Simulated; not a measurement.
System: substitution (removed Sn, added Sb) in ZnSnO₃.

Starting cell:
```xyz
10
Lattice="2.6711 1.5422 4.7366 -2.6711 1.5422 4.7366 0.0000 -3.0844 4.7366" Properties=species:S:1:pos:R:3 pbc="T T T"
Zn    0.0000    0.0000    4.0271
Zn    0.0000    0.0000   11.1320
Sn    0.0000    0.0000    0.0270
Sn    0.0000    0.0000    7.1319
O     1.8161   -0.1646    8.1157
O    -0.7655    1.6551    8.1157
O    -1.0505   -1.4905    8.1157
O    -1.6206    0.0517    5.7474
O     0.8550    1.3776    5.7474
O     0.7655   -1.4293    5.7474
```

Method: charge states of a point defect in a periodic supercell, each relaxed, energies over the elements' standard states with the Fermi level at the host's valence band top, point-charge and potential alignment terms added, no band filling term, levels over that top; plane waves with PAW datasets; energies extrapolated to zero smearing. Level: PBE, allowed.

```
                   setting                                                        value
   host atoms in supercell                                                           40
               wave cutoff                                                       420 eV
                    k mesh                                                        2×2×2
               occupations                                                     Gaussian
            smearing width                                                      0.01 eV
                   k shift                                 (0.5, 0.5, 0.5) (mesh steps)
        start displacement                                                       0.05 Å
               defect kind                                                 substitution
           removed element                                                           Sn
             added element                                                           Sb
              defect place  (0.0019, 0.0019, 0.0019) (fraction of the host cell vector)
                  host gap                                                     1.098 eV
static dielectric xx yy zz                                        (14.55, 14.55, 26.55)
```

What does the calculation give for the formation energy of each charge state against the Fermi level?

Of the charges run, +1 is the lowest at every Fermi level in the gap, so no transition level between them lies inside it. Of the charges run, the lowest is +1 at the valence band top, +1 at mid-gap and +1 at the conduction band bottom, 1.10 eV higher. With the Fermi level at mid-gap the formation energy is −0.2 eV against the elements' standard states.

```
charge  formation energy with the Fermi level at the valence band top (eV)
    +1                                                               -0.72
     0                                                                1.47
    -1                                                                3.74
```

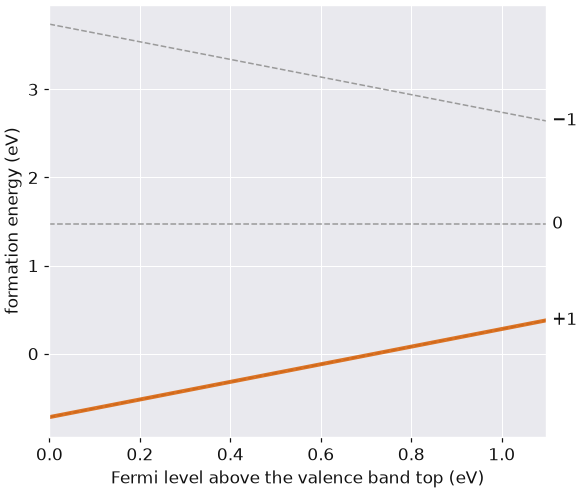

The thick line follows the lowest charge state; the axis spans the host's computed gap.

Keep in mind: charged cell in a neutralising background; coarse k mesh; fractional moment from partly filled bands; narrow smearing for a metal; potential alignment in doubt; random start near the defect, other minima possible; small supercell.

Wall-clock times with 40 atoms in the input: PBE single point, 13 s on 4 threads of Arm Neoverse V2; PBE relaxation (3 runs), 32 to 72 s each on 4 threads of AMD EPYC 9R45 (Zen 5). Launch command: `dft run input.yaml --threads 4 --pin off --max-ram 10240MiB --backend cpu --events-out ev --progress --plain --runs-dir out`. The times give a sense of scale, and aren't a controlled comparison. The machines were shared with other jobs. The program was a development build.
